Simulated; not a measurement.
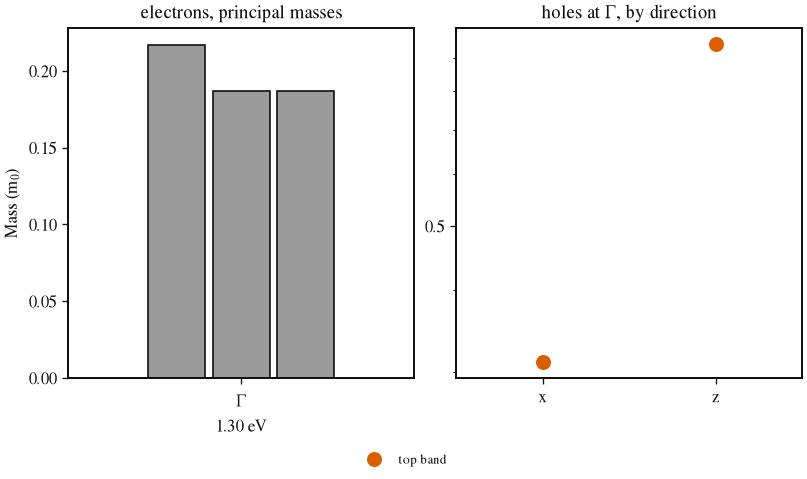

Effective masses at the band extrema of CuI, space group P4/nmm, 4 atoms in the cell, in a cell relaxed beforehand (a = 4.006 Å, c = 6.474 Å (tetragonal axes)), in units of the free-electron mass, from finite differences of the levels. Left, the three principal masses of each conduction valley, with its energy above the valence top; right, the masses of the band at the valence top. Each mass comes from the mean inverse mass of a pair of spin states, which spin-orbit coupling splits away from the extremum where the crystal has no centre of inversion.

Method: PBEsol, built-in PAW set, spin-orbit coupling, no magnetisation, 6×6×4 k mesh, 420 eV cutoff, fixed occupations.

Q: What are the masses of the lowest valley?

A: It lies at Γ, 1.30 eV above the valence top, with one mass of 0.217 and two of 0.187. Its 1 equivalent valley gives a density-of-states mass N^(2/3) (m1 m2 m3)^(1/3) = 0.196.

Q: How do the hole masses depend on direction?

A: Along x (in the plane) 0.311; along z (along c) 0.943.

Not shown: a further valence band at Γ, 0.328 eV under the top.

The PAW data sets were made with another functional. LDA, GGA and most meta-GGA functionals understate gaps. Measurements of this composition are mostly on another form, of space group No. 216. An understated gap makes light masses too light.

The run behind this (4 atoms in its input) took 81 s of wall time on 2 threads of Intel Xeon Platinum 8124M (Skylake/Cascade Lake), with a peak memory of 0.97 GiB. Launch command: `dft run input.yaml --threads 2 --pin off --max-ram 6144MiB --backend cpu --events-out ev --progress --plain --runs-dir out`. The host was shared with other jobs. The program was a development build.
